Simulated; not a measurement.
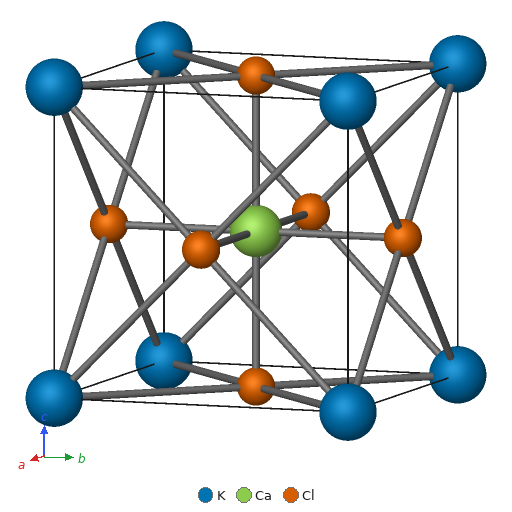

System: KCaCl₃, space group Pm-3m (No. 221). The picture shows the cell.

Starting cell:
```xyz
5
Lattice="5.3058 0.0000 0.0000 0.0000 5.3058 0.0000 0.0000 0.0000 5.3058" Properties=species:S:1:pos:R:3 pbc="T T T"
K     0.0000    0.0000    0.0000
Ca    2.6529    2.6529    2.6529
Cl    0.0000    2.6529    2.6529
Cl    2.6529    0.0000    2.6529
Cl    2.6529    2.6529    0.0000
```

Method: one atom of a crystal moved along a line, all else fixed, by plane-wave density functional theory with PAW datasets, free energies less that of the undisturbed cell, pressure positive in compression; scalar-relativistic. Level: PBEsol, no spin polarisation.

- wave cutoff: 420 eV
- k mesh: 4×4×4
- occupations: Gaussian
- smearing width: 0.05 eV
- k shift: (0, 0, 0) (mesh steps)
- start: relaxed
- moved atom: 3
- direction: (0, −0.7071, −0.7071) (Cartesian unit vector)

The points at displacement −0.45, −0.15, 0.3 and 0.6 follow from computed ones by symmetry.

Describe the result: the energy change, force along the direction (sum over moved atoms), pressure and gap on the k mesh against displacement. The displacement takes the values −0.600, −0.450, −0.300, −0.150, 0.000, 0.075, 0.150, 0.225, 0.300, 0.375, 0.450, 0.525, 0.600 Å.

The energy rises on both sides of the starting structure, which is therefore the lowest of these points. The energy change is 0.0830 eV/cell at displacement −0.600 Å and 0.0830 eV/cell at 0.600 Å; the lowest computed point is at displacement 0.000 Å (0.0000 eV/cell). The force along the direction (sum over moved atoms) falls from 0.3765 eV/Å at displacement −0.600 Å to −0.3765 eV/Å at 0.600 Å, and changes sign near 0.00 Å. The pressure goes from −0.086 GPa at displacement −0.600 Å to −0.086 GPa at 0.600 Å, not monotonically, with a high of −0.002 GPa at 0.000 Å and a low of −0.087 GPa at 0.525 Å. The gap on the k mesh stays open and runs from 4.593 eV at displacement −0.600 Å to 4.593 eV at 0.600 Å, with its largest value, 4.744 eV, at 0.000 Å.

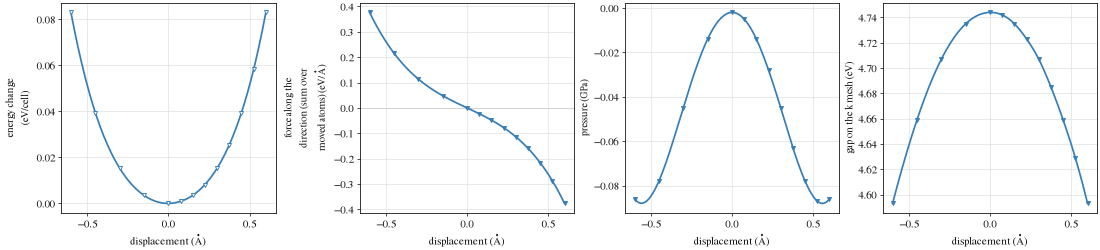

Timing: 9 of the runs behind this (PBEsol single point; inputs of 5 atoms) needed 14 to 19 s of wall time each (median 16 s), on one thread of Intel Xeon at 2.5 GHz (Skylake/Cascade Lake). Launch command: `dft run input.yaml --threads 1 --pin off --max-ram 2560MiB --backend cpu --events-out ev --progress --plain --runs-dir out`. The hosts were shared, and the program was a development build.
